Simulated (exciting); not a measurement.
# Ta: 7 runs along one coordinate

System: Ta (Im-3m, 1 atom in the cell).
Method: Kohn-Sham DFT of a periodic cell, PBE, all-electron LAPW+lo, shipped species files, no spin polarisation (exciting sodium).

The 7 runs differ only in the geometry, by an even scaling of the cell at fixed fractional positions. The structure derives from an entry of the Crystallography Open Database.

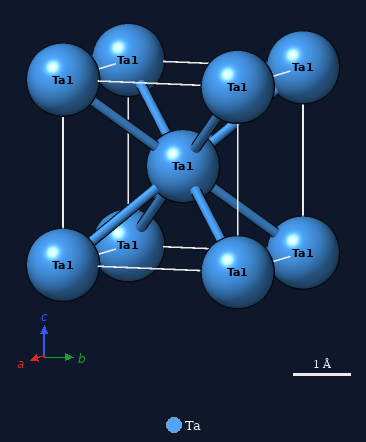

Figure 1. The structure of run 4 (ball-and-stick view of the cell 2 times as large as that of the calculation, set on its symmetry axes, seen slightly off an axis; atoms are numbered from 1 in the order of the input).

### Input of run 4
```
<input>
  <title>Ta</title>
  <structure speciespath="./" tshift="false">
    <crystal scale="1">
      <basevect>-3.120466955072 3.120466955072 3.120466955072</basevect>
      <basevect>3.120466955072 -3.120466955072 3.120466955072</basevect>
      <basevect>3.120466955072 3.120466955072 -3.120466955072</basevect>
    </crystal>
    <species speciesfile="Ta.xml" rmt="2.3">
      <atom coord="0.000000000000 0.000000000000 0.000000000000"/>
    </species>
  </structure>
  <groundstate do="fromscratch" ngridk="11 11 11" rgkmax="9" gmaxvr="14" lmaxapw="10" lmaxmat="10" lmaxvr="8" xctype="GGA_PBE" stype="Fermi Dirac" swidth="0.00183747" nempty="12" ValenceRelativity="iora*" epsengy="1e-05" epspot="1e-05" maxscl="60" tforce="true" outputlevel="normal"/>
  <properties>
    <chargedensityplot>
      <plot3d>
        <box grid="15 15 15">
          <origin coord="0 0 0"/>
          <point coord="1 0 0"/>
          <point coord="0 1 0"/>
          <point coord="0 0 1"/>
        </box>
      </plot3d>
    </chargedensityplot>
    <elfplot>
      <plot3d>
        <box grid="15 15 15">
          <origin coord="0 0 0"/>
          <point coord="1 0 0"/>
          <point coord="0 1 0"/>
          <point coord="0 0 1"/>
        </box>
      </plot3d>
    </elfplot>
    <exccplot>
      <plot3d>
        <box grid="15 15 15">
          <origin coord="0 0 0"/>
          <point coord="1 0 0"/>
          <point coord="0 1 0"/>
          <point coord="0 0 1"/>
        </box>
      </plot3d>
    </exccplot>
  </properties>
</input>
```

Command:
```bash
OMP_NUM_THREADS=1 exciting_smp
```

Run 5 has the same physical settings and fractional positions; its lattice vectors (Å) are:
```
  -1.662216    1.662216    1.662216
   1.662216   -1.662216    1.662216
   1.662216    1.662216   -1.662216
```

### Results, with one run withheld

| run | volume per atom (Å³) | free energy per atom, from the lowest run given (meV) |
| --- | --- | --- |
| 1 | 16.930 | 62.84 |
| 2 | 17.290 | 30.96 |
| 3 | 17.650 | 10.46 |
| 4 | 18.010 | 0.00 |
| 5 | 18.371 | ? |
| 6 | 18.731 | 5.76 |
| 7 | 19.091 | 20.44 |

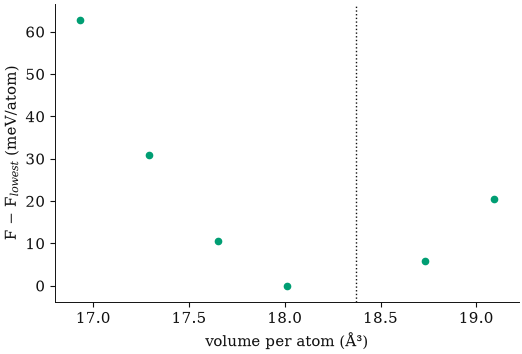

Figure 2. Free energy per atom of the runs given; the dotted line marks run 5.

Fit the runs given and predict run 5.

A cubic polynomial in V^(−2/3) (the Birch–Murnaghan form), fitted to the 6 runs given, misses them by at most 0.06 meV per atom. With x = V^(−2/3) − 0.14601 Å⁻², it reads F = 1.611 + 4058 x + 1.1946e+06 x² − 14928 x³ (meV per atom). At run 5 it gives −1.28 meV per atom, and the run itself gives −1.15. The fit has its minimum at 18.241 Å³ per atom, where V d²F/dV² gives 194 GPa: the bulk modulus at this level, since symmetry fixes the shape and the positions.

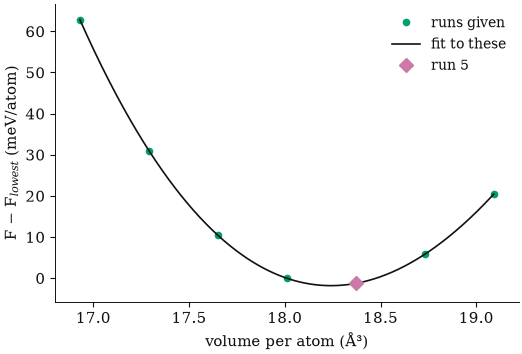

Figure 3. The fit and the withheld run.

### Some lines of the output (run 5)
```
[...]
 Absolute change in total energy   (target) :  0.177031E-03  ( 0.100000E-04)
 Total energy                               :    -15626.11661157
 Fermi energy                               :         0.46629369
 DOS at Fermi energy (states/Ha/cell)       :        29.18388185
 Absolute change in total energy   (target) :  0.724975E-04  ( 0.100000E-04)
 Total energy                               :    -15626.11660454
 Fermi energy                               :         0.46629368
 DOS at Fermi energy (states/Ha/cell)       :        29.18390246
 Absolute change in total energy   (target) :  0.702330E-05  ( 0.100000E-04)
 Total energy                               :    -15626.11660892
 DOS at Fermi energy (states/Ha/cell)       :        29.18387378
 Absolute change in total energy   (target) :  0.437560E-05  ( 0.100000E-04)
 Total energy                               :    -15626.11660484
 DOS at Fermi energy (states/Ha/cell)       :        29.18390344
```

Notes: Spin–orbit coupling is left out, which matters for Ta.

Wall-clock times: PBE equation of state (6 runs), 27 to 32 s each; PBE single point, 45 s. They ran on one thread of Arm Neoverse V1. Each time covers all that its run computed. The hosts were shared with other jobs, which can slow a run.
